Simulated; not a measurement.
Zr16O33: geometry relaxation (part 4 of 4)

The same run, continued: Zr16O33 (defect cell, 49 atoms in the cell); DFT, RPBE, plane waves, PAW, Ueff = 1 eV on Zr d, no spin polarisation; cutoff 420 eV, 2×2×2 k-mesh, Gaussian smearing of 0.01 eV. The structure derives from a Materials Project entry.

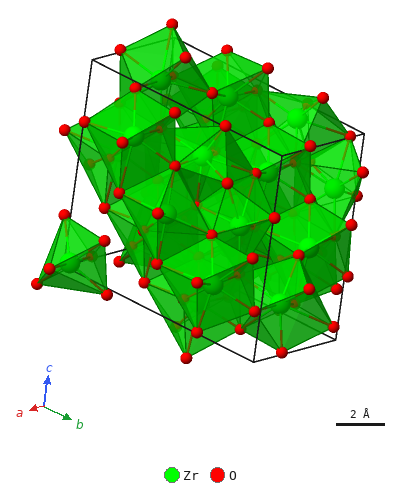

**Figure 1.** The geometry at step 8 of the log (polyhedral view of the cell of the calculation, seen slightly off an axis; polyhedra are completed across the faces of the cell).

**Trajectory as extended XYZ, continued**
```
49
Lattice="7.2420 0.0000 5.2824 0.0000 -7.2420 -5.2824 0.0000 7.2420 -5.2824" Properties=species:S:1:pos:R:3:forces:R:3 step=7 energy=-85895.01901
Zr    3.6210   -3.6210    0.0000    0.0000   0.0000   0.0000
Zr    3.5578    0.0000    0.0162    0.0078   0.0000   0.1216
Zr    3.6842    0.0000   -5.2663   -0.0078   0.0000   0.1216
Zr    3.6210    3.6210    0.0000    0.0000   0.0000   0.0000
Zr    0.0000    3.5578   -5.2986    0.0000   0.0078  -0.1216
Zr    0.0000    0.0000   -5.0132    0.0000   0.0000   0.0061
Zr    0.0000    0.0000   -0.2692    0.0000   0.0000  -0.0061
Zr    0.0000   -3.5578   -5.2986    0.0000  -0.0078  -0.1216
Zr    1.8776   -1.8776   -2.6412    0.0136  -0.0136   0.0000
Zr    1.8776    1.8776   -2.6412    0.0136   0.0136   0.0000
Zr    1.6913   -5.5507   -2.6412   -0.0817  -0.0817   0.0000
Zr    1.6913    5.5507   -2.6412   -0.0817   0.0817   0.0000
Zr    5.3644   -1.8776    2.6412   -0.0136  -0.0136   0.0000
Zr    5.5507    1.6913   -2.6412    0.0817  -0.0817   0.0000
Zr    5.3644    1.8776    2.6412   -0.0136   0.0136   0.0000
Zr    5.5507   -1.6913   -2.6412    0.0817   0.0817   0.0000
O     0.0000   -1.7053   -3.6258    0.0000  -0.0117   0.0510
O     0.0000    1.7053   -3.6258    0.0000   0.0117   0.0510
O     0.0000    2.1827   -9.0208    0.0000  -0.0039   0.0345
O     0.0000   -2.1827   -9.0208    0.0000   0.0039   0.0345
O     3.4991    5.4610   -3.6299    0.0599  -0.0171  -0.0060
O     3.7429    1.7810   -3.6299   -0.0599   0.0171  -0.0060
O     3.4991   -5.4610   -3.6299    0.0599   0.0171  -0.0060
O     3.7429   -1.7810   -3.6299   -0.0599  -0.0171  -0.0060
O     0.0000    5.3442   -6.3451    0.0000  -0.0042  -0.0093
O     0.0000   -5.3442   -6.3451    0.0000   0.0042  -0.0093
O     0.0000    1.6762   -6.2741    0.0000  -0.0664   0.0092
O     0.0000   -1.6762   -6.2741    0.0000   0.0664   0.0092
O     3.8625   -1.8363   -6.2576    0.0220   0.0026   0.0039
O     3.3795    1.8363   -0.9752   -0.0220  -0.0026   0.0039
O     3.8625    1.8363   -6.2576    0.0220  -0.0026   0.0039
O     3.3795   -1.8363   -0.9752   -0.0220   0.0026   0.0039
O     1.7810   -3.7429   -1.6525    0.0171   0.0599   0.0060
O     1.7053    0.0000   -1.6566    0.0117   0.0000  -0.0510
O     2.1827    0.0000   -6.8266   -0.0039   0.0000  -0.0345
O     1.7810    3.7429   -1.6525    0.0171  -0.0599   0.0060
O     5.4610    3.4991   -1.6525   -0.0171   0.0599   0.0060
O     5.0593    0.0000   -1.5441    0.0039   0.0000  -0.0345
O     5.5367    0.0000    3.6258   -0.0117   0.0000  -0.0510
O     5.4610   -3.4991   -1.6525   -0.0171  -0.0599   0.0060
O     1.8978    0.0000   -4.2197    0.0042   0.0000   0.0093
O     1.8363    3.3795   -4.3073   -0.0026  -0.0220  -0.0039
O     1.8363   -3.3795   -4.3073   -0.0026   0.0220  -0.0039
O     1.6762    0.0000    0.9917   -0.0664   0.0000  -0.0092
O     5.3442    0.0000    1.0627   -0.0042   0.0000   0.0093
O     5.4057   -3.3795    0.9752    0.0026   0.0220  -0.0039
O     5.4057    3.3795    0.9752    0.0026  -0.0220  -0.0039
O     5.5658    0.0000   -4.2908    0.0664   0.0000  -0.0092
O     0.0000    0.0000   -7.9237    0.0000   0.0000   0.0000
49
Lattice="7.2420 0.0000 5.2824 0.0000 -7.2420 -5.2824 0.0000 7.2420 -5.2824" Properties=species:S:1:pos:R:3:forces:R:3 step=8 energy=-85895.02877
Zr    3.6210   -3.6210    0.0000    0.0000   0.0000   0.0000
Zr    3.5527    0.0000    0.0334   -0.0010   0.0000  -0.0388
Zr    3.6893    0.0000   -5.2490    0.0010   0.0000  -0.0388
Zr    3.6210    3.6210    0.0000    0.0000   0.0000   0.0000
Zr    0.0000    3.5527   -5.3159    0.0000  -0.0010   0.0388
Zr    0.0000    0.0000   -4.9808    0.0000   0.0000   0.0392
Zr    0.0000    0.0000   -0.3016    0.0000   0.0000  -0.0392
Zr    0.0000   -3.5527   -5.3159    0.0000   0.0010   0.0388
Zr    1.8859   -1.8859   -2.6412   -0.0222   0.0222   0.0000
Zr    1.8859    1.8859   -2.6412   -0.0222  -0.0222   0.0000
Zr    1.6760   -5.5660   -2.6412    0.0404   0.0404   0.0000
Zr    1.6760    5.5660   -2.6412    0.0404  -0.0404   0.0000
Zr    5.3561   -1.8859    2.6412    0.0222   0.0222   0.0000
Zr    5.5660    1.6760   -2.6412   -0.0404   0.0404   0.0000
Zr    5.3561    1.8859    2.6412    0.0222  -0.0222   0.0000
Zr    5.5660   -1.6760   -2.6412   -0.0404  -0.0404   0.0000
O     0.0000   -1.6950   -3.6072    0.0000  -0.0016  -0.0456
O     0.0000    1.6950   -3.6072    0.0000   0.0016  -0.0456
O     0.0000    2.2031   -9.0175    0.0000  -0.0248   0.0040
O     0.0000   -2.2031   -9.0175    0.0000   0.0248   0.0040
O     3.4902    5.4569   -3.6241   -0.0272   0.0005   0.0172
O     3.7518    1.7851   -3.6241    0.0272  -0.0005   0.0172
O     3.4902   -5.4569   -3.6241   -0.0272  -0.0005   0.0172
O     3.7518   -1.7851   -3.6241    0.0272   0.0005   0.0172
O     0.0000    5.3355   -6.3497    0.0000  -0.0310   0.0262
O     0.0000   -5.3355   -6.3497    0.0000   0.0310   0.0262
O     0.0000    1.6578   -6.2680    0.0000   0.0324  -0.0225
O     0.0000   -1.6578   -6.2680    0.0000  -0.0324  -0.0225
O     3.8888   -1.8333   -6.2439    0.0017  -0.0033   0.0091
O     3.3532    1.8333   -0.9614   -0.0017   0.0033   0.0091
O     3.8888    1.8333   -6.2439    0.0017   0.0033   0.0091
O     3.3532   -1.8333   -0.9614   -0.0017  -0.0033   0.0091
O     1.7851   -3.7518   -1.6583   -0.0005  -0.0272  -0.0172
O     1.6950    0.0000   -1.6752    0.0016   0.0000   0.0456
O     2.2031    0.0000   -6.8298   -0.0248   0.0000  -0.0040
O     1.7851    3.7518   -1.6583   -0.0005   0.0272  -0.0172
O     5.4569    3.4902   -1.6583    0.0005  -0.0272  -0.0172
O     5.0389    0.0000   -1.5474    0.0248   0.0000  -0.0040
O     5.5470    0.0000    3.6072   -0.0016   0.0000   0.0456
O     5.4569   -3.4902   -1.6583    0.0005   0.0272  -0.0172
O     1.9065    0.0000   -4.2151    0.0310   0.0000  -0.0262
O     1.8333    3.3532   -4.3210    0.0033  -0.0017  -0.0091
O     1.8333   -3.3532   -4.3210    0.0033   0.0017  -0.0091
O     1.6578    0.0000    0.9856    0.0324   0.0000   0.0225
O     5.3355    0.0000    1.0673   -0.0310   0.0000  -0.0262
O     5.4087   -3.3532    0.9614   -0.0033   0.0017  -0.0091
O     5.4087    3.3532    0.9614   -0.0033  -0.0017  -0.0091
O     5.5842    0.0000   -4.2969   -0.0324   0.0000   0.0225
O     0.0000    0.0000   -7.9237    0.0000   0.0000   0.0000
49
Lattice="7.2420 0.0000 5.2824 0.0000 -7.2420 -5.2824 0.0000 7.2420 -5.2824" Properties=species:S:1:pos:R:3:forces:R:3 step=9 energy=-85895.03082
Zr    3.6210   -3.6210    0.0000    0.0000   0.0000   0.0000
Zr    3.5524    0.0000    0.0295    0.0016   0.0000   0.0043
Zr    3.6896    0.0000   -5.2529   -0.0016   0.0000   0.0043
Zr    3.6210    3.6210    0.0000    0.0000   0.0000   0.0000
Zr    0.0000    3.5524   -5.3120    0.0000   0.0016  -0.0043
Zr    0.0000    0.0000   -4.9868    0.0000   0.0000   0.0003
Zr    0.0000    0.0000   -0.2956    0.0000   0.0000  -0.0003
Zr    0.0000   -3.5524   -5.3120    0.0000  -0.0016  -0.0043
Zr    1.8834   -1.8834   -2.6412    0.0005  -0.0005   0.0000
Zr    1.8834    1.8834   -2.6412    0.0005   0.0005   0.0000
Zr    1.6789   -5.5631   -2.6412   -0.0031  -0.0031   0.0000
Zr    1.6789    5.5631   -2.6412   -0.0031   0.0031   0.0000
Zr    5.3586   -1.8834    2.6412   -0.0005  -0.0005   0.0000
Zr    5.5631    1.6789   -2.6412    0.0031  -0.0031   0.0000
Zr    5.3586    1.8834    2.6412   -0.0005   0.0005   0.0000
Zr    5.5631   -1.6789   -2.6412    0.0031   0.0031   0.0000
O     0.0000   -1.6947   -3.6141    0.0000  -0.0036   0.0050
O     0.0000    1.6947   -3.6141    0.0000   0.0036   0.0050
O     0.0000    2.1973   -9.0189    0.0000   0.0024  -0.0034
O     0.0000   -2.1973   -9.0189    0.0000  -0.0024  -0.0034
O     3.4914    5.4548   -3.6215    0.0073  -0.0012  -0.0035
O     3.7506    1.7872   -3.6215   -0.0073   0.0012  -0.0035
O     3.4914   -5.4548   -3.6215    0.0073   0.0012  -0.0035
O     3.7506   -1.7872   -3.6215   -0.0073  -0.0012  -0.0035
O     0.0000    5.3342   -6.3482    0.0000   0.0121  -0.0045
O     0.0000   -5.3342   -6.3482    0.0000  -0.0121  -0.0045
O     0.0000    1.6628   -6.2718    0.0000  -0.0083   0.0023
O     0.0000   -1.6628   -6.2718    0.0000   0.0083   0.0023
O     3.8871   -1.8331   -6.2433    0.0037   0.0047  -0.0034
O     3.3549    1.8331   -0.9608   -0.0037  -0.0047  -0.0034
O     3.8871    1.8331   -6.2433    0.0037  -0.0047  -0.0034
O     3.3549   -1.8331   -0.9608   -0.0037   0.0047  -0.0034
O     1.7872   -3.7506   -1.6610    0.0012   0.0073   0.0035
O     1.6947    0.0000   -1.6683    0.0036   0.0000  -0.0050
O     2.1973    0.0000   -6.8284    0.0024   0.0000   0.0034
O     1.7872    3.7506   -1.6610    0.0012  -0.0073   0.0035
O     5.4548    3.4914   -1.6610   -0.0012   0.0073   0.0035
O     5.0447    0.0000   -1.5460   -0.0024   0.0000   0.0034
O     5.5473    0.0000    3.6141   -0.0036   0.0000  -0.0050
O     5.4548   -3.4914   -1.6610   -0.0012  -0.0073   0.0035
O     1.9078    0.0000   -4.2167   -0.0121   0.0000   0.0045
O     1.8331    3.3549   -4.3216   -0.0047  -0.0037   0.0034
O     1.8331   -3.3549   -4.3216   -0.0047   0.0037   0.0034
O     1.6628    0.0000    0.9894   -0.0083   0.0000  -0.0023
O     5.3342    0.0000    1.0658    0.0121   0.0000   0.0045
O     5.4089   -3.3549    0.9608    0.0047   0.0037   0.0034
O     5.4089    3.3549    0.9608    0.0047  -0.0037   0.0034
O     5.5792    0.0000   -4.2930    0.0083   0.0000  -0.0023
O     0.0000    0.0000   -7.9237    0.0000   0.0000   0.0000
```

The run was set up as follows.

**The input**
```yaml
crystal:
  lattice:
    - [7.2420009745, 0.0, 5.2824377893]
    - [0.0, -7.2420009745, -5.2824377893]
    - [0.0, 7.2420009745, -5.2824377893]
  atoms:
    - { symbol: Zr, position: [0.5, 0.5, 0.0] }
    - { symbol: Zr, position: [0.5, 0.25, 0.25] }
    - { symbol: Zr, position: [0.5, 0.75, 0.75] }
    - { symbol: Zr, position: [0.5, 0.0, 0.5] }
    - { symbol: Zr, position: [0.0, 0.25, 0.75] }
    - { symbol: Zr, position: [0.0, 0.5, 0.5] }
    - { symbol: Zr, position: [0.0, 0.0, 0.0] }
    - { symbol: Zr, position: [0.0, 0.75, 0.25] }
    - { symbol: Zr, position: [0.25, 0.5, 0.25] }
    - { symbol: Zr, position: [0.25, 0.25, 0.5] }
    - { symbol: Zr, position: [0.25, 0.75, 0.0] }
    - { symbol: Zr, position: [0.25, 0.0, 0.75] }
    - { symbol: Zr, position: [0.75, 0.25, 0.0] }
    - { symbol: Zr, position: [0.75, 0.5, 0.75] }
    - { symbol: Zr, position: [0.75, 0.0, 0.25] }
    - { symbol: Zr, position: [0.75, 0.75, 0.5] }
    - { symbol: O, position: [0.0, 0.471405309, 0.221405309] }
    - { symbol: O, position: [0.0, 0.221405309, 0.471405309] }
    - { symbol: O, position: [0.0, 0.721405309, 0.971405309] }
    - { symbol: O, position: [0.0, 0.971405309, 0.721405309] }
    - { symbol: O, position: [0.5, 0.221405309, 0.971405309] }
    - { symbol: O, position: [0.5, 0.471405309, 0.721405309] }
    - { symbol: O, position: [0.5, 0.971405309, 0.221405309] }
    - { symbol: O, position: [0.5, 0.721405309, 0.471405309] }
    - { symbol: O, position: [0.0, 0.221405309, 0.971405309] }
    - { symbol: O, position: [0.0, 0.971405309, 0.221405309] }
    - { symbol: O, position: [0.0, 0.471405309, 0.721405309] }
    - { symbol: O, position: [0.0, 0.721405309, 0.471405309] }
    - { symbol: O, position: [0.5, 0.971405309, 0.721405309] }
    - { symbol: O, position: [0.5, 0.221405309, 0.471405309] }
    - { symbol: O, position: [0.5, 0.721405309, 0.971405309] }
    - { symbol: O, position: [0.5, 0.471405309, 0.221405309] }
    - { symbol: O, position: [0.25, 0.528594691, 0.028594691] }
    - { symbol: O, position: [0.25, 0.278594691, 0.278594691] }
    - { symbol: O, position: [0.25, 0.778594691, 0.778594691] }
    - { symbol: O, position: [0.25, 0.028594691, 0.528594691] }
    - { symbol: O, position: [0.75, 0.278594691, 0.778594691] }
    - { symbol: O, position: [0.75, 0.528594691, 0.528594691] }
    - { symbol: O, position: [0.75, 0.028594691, 0.028594691] }
    - { symbol: O, position: [0.75, 0.778594691, 0.278594691] }
    - { symbol: O, position: [0.25, 0.528594691, 0.528594691] }
    - { symbol: O, position: [0.25, 0.278594691, 0.778594691] }
    - { symbol: O, position: [0.25, 0.778594691, 0.278594691] }
    - { symbol: O, position: [0.25, 0.028594691, 0.028594691] }
    - { symbol: O, position: [0.75, 0.278594691, 0.278594691] }
    - { symbol: O, position: [0.75, 0.528594691, 0.028594691] }
    - { symbol: O, position: [0.75, 0.028594691, 0.528594691] }
    - { symbol: O, position: [0.75, 0.778594691, 0.778594691] }
    - { symbol: O, position: [0.0, 0.75, 0.75] }
  host:
    lattice:
      - [3.6210004873, 0.0, 0.0]
      - [0.0, 3.6210004873, 0.0]
      - [0.0, 0.0, 5.2824377893]
    atoms:
      - { symbol: Zr, position: [0.0, 0.0, 0.0] }
      - { symbol: Zr, position: [0.5, 0.5, 0.5] }
      - { symbol: O, position: [0.0, 0.5, 0.3071893821] }
      - { symbol: O, position: [0.0, 0.5, 0.8071893821] }
      - { symbol: O, position: [0.5, 0.0, 0.6928106179] }
      - { symbol: O, position: [0.5, 0.0, 0.1928106179] }
basis:
  xc_grid: 2
kpoints:
  mp_grid: { grid: [2, 2, 2], shift: [0.5, 0.5, 0.5] }
hamiltonian:
  xc: rpbe
  hubbard: { sites: [{ species: Zr, l: d, u_eff: 1.0 }], double_counting: fll }
scf:
  occupations: { method: gaussian, width: 0.01 }
output:
  forces: true
  eigenvalues: true
relax:
  adjacent_minimum: "off"
  f_tol: 0.025
  max_steps: 45
```

Launched with:
```bash
dft run input.yaml --threads 4 --pin off --max-ram 6144MiB --backend cpu --events-out ev --progress --plain --runs-dir out
```

**Summary**

- outcome: converged
- electrons treated: 390
- free energy: −85895.0308 eV
- Fermi energy: 11.128 eV
- gap on the k-point mesh: 0.01 eV
- final volume: 554.09 Å³
- largest force (length of the vector) at the end: 0.013 eV/Å
- hardware: 4 threads of INTEL XEON PLATINUM @ 2.10GHz (Emerald Rapids), 24 GiB of memory available, shared host
- wall time: 2.5 min (CPU time 9.7 min)
- peak memory: 2.3 GiB

**Notes**

Settings noted for this run: hamiltonian.xc set to rpbe (from pbe); hamiltonian.hubbard set to {"sites": [{"species": "Zr", "l": "d", "u_eff": 1.0}], "double_counting": "fll"}; basis.ecutwfc removed.
